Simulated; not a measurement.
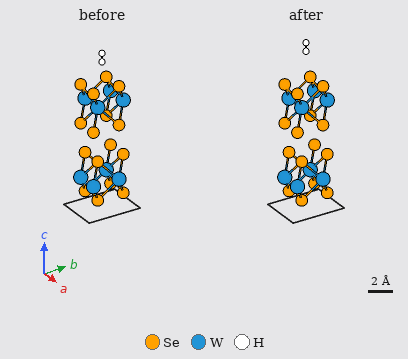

The structure of a slab of composition HW4Se8 (cut from the P6_3/mmc phase) before (left) and after (right) a constrained relaxation, at one scale.

A ball-and-stick model of the cell of the calculation, outlined in the plane, without the vacuum (origin shifted), seen slightly off an axis.

Case: 1 H2 a cell, upright, over a hollow Se-Se-Se site. The slab is the (0 0 1) face of WSe2 with H2 on it. 12 atoms are held fixed.

These are results of DFT PBE+D3(BJ), scalar-relativistic, plane waves, PAW, not measurements.

The input:
```yaml
crystal:
  lattice:
    - [6.5580551065, 0.0, 0.0]
    - [-3.2790275533, 5.6794423217, 0.0]
    - [0.0, 0.0, 28.513050318]
  atoms:
    - { symbol: Se, position: [0.1666666667, 0.3333333333, 0.2805732783] }
    - { symbol: Se, position: [0.1666666667, 0.8333333333, 0.2805732783] }
    - { symbol: Se, position: [0.6666666667, 0.3333333333, 0.2805732783] }
    - { symbol: Se, position: [0.6666666667, 0.8333333333, 0.2805732783] }
    - { symbol: W, position: [0.3333333333, 0.1666666667, 0.3396470128] }
    - { symbol: W, position: [0.3333333333, 0.6666666667, 0.3396470128] }
    - { symbol: W, position: [0.8333333333, 0.1666666667, 0.3396470128] }
    - { symbol: W, position: [0.8333333333, 0.6666666667, 0.3396470128] }
    - { symbol: Se, position: [0.1666666667, 0.3333333333, 0.3987207473] }
    - { symbol: Se, position: [0.1666666667, 0.8333333333, 0.3987207473] }
    - { symbol: Se, position: [0.6666666667, 0.3333333333, 0.3987207473] }
    - { symbol: Se, position: [0.6666666667, 0.8333333333, 0.3987207473] }
    - { symbol: Se, position: [0.3333333333, 0.1666666667, 0.5050291472] }
    - { symbol: Se, position: [0.3333333333, 0.6666666667, 0.5050291472] }
    - { symbol: Se, position: [0.8333333333, 0.1666666667, 0.5050291472] }
    - { symbol: Se, position: [0.8333333333, 0.6666666667, 0.5050291472] }
    - { symbol: W, position: [0.1666666667, 0.3333333333, 0.5641478366] }
    - { symbol: W, position: [0.1666666667, 0.8333333333, 0.5641478366] }
    - { symbol: W, position: [0.6666666667, 0.3333333333, 0.5641478366] }
    - { symbol: W, position: [0.6666666667, 0.8333333333, 0.5641478366] }
    - { symbol: Se, position: [0.3333333333, 0.1666666667, 0.6232882936] }
    - { symbol: Se, position: [0.3333333333, 0.6666666667, 0.6232882936] }
    - { symbol: Se, position: [0.8333333333, 0.1666666667, 0.6232882936] }
    - { symbol: Se, position: [0.8333333333, 0.6666666667, 0.6232882936] }
    - { symbol: H, position: [0.5, 0.5, 0.6864172812] }
    - { symbol: H, position: [0.5, 0.5, 0.712721026] }
basis:
  ecutwfc: 420
kpoints:
  mp_grid: { grid: [3, 3, 1] }
hamiltonian:
  xc: pbe
  dispersion: d3bj
scf:
  occupations: { method: gaussian, width: 0.05 }
output:
  forces: true
  eigenvalues: true
  write_density: true
  write_potential: true
  elf: true
  volumetric_format: npy
relax:
  adjacent_minimum: "off"
  f_tol: 0.04
  max_steps: 100
  constraints: [{ sites: [0, 1, 2, 3, 4, 5, 6, 7, 8, 9, 10, 11] }]
efield:
  axis: 3
  dipole_correction: true
  ramp_width: 0.04
```

Launched with:
```bash
dft run input.yaml --threads 4 --pin off --max-ram 10240MiB --backend cpu --events-out ev --progress --plain --runs-dir out
```

> What changed between the two?

The energy falls by 0.167 eV per cell of the calculation in 6 accepted moves (7 points after the start). The largest force component left free by the constraints goes from 0.26 to 0.0039 eV/Å. 1 step only repeated the SCF at the same geometry. The largest moves, 0.92 Å, are those of H25 and H26. H26 goes along the normal (+c). W and Se stay in place. The lattice vectors keep their values.

Limits of the set-up: the periodic images lie only 6.6 Å apart, so the values are limited by the cell's size.

Time and hardware: the PBE+D3(BJ) relaxation behind this (26 atoms in its input) took 4.1 min on 4 threads of Arm Neoverse V2, with a peak memory of 3 GiB. The host was shared, and the program was a development build.
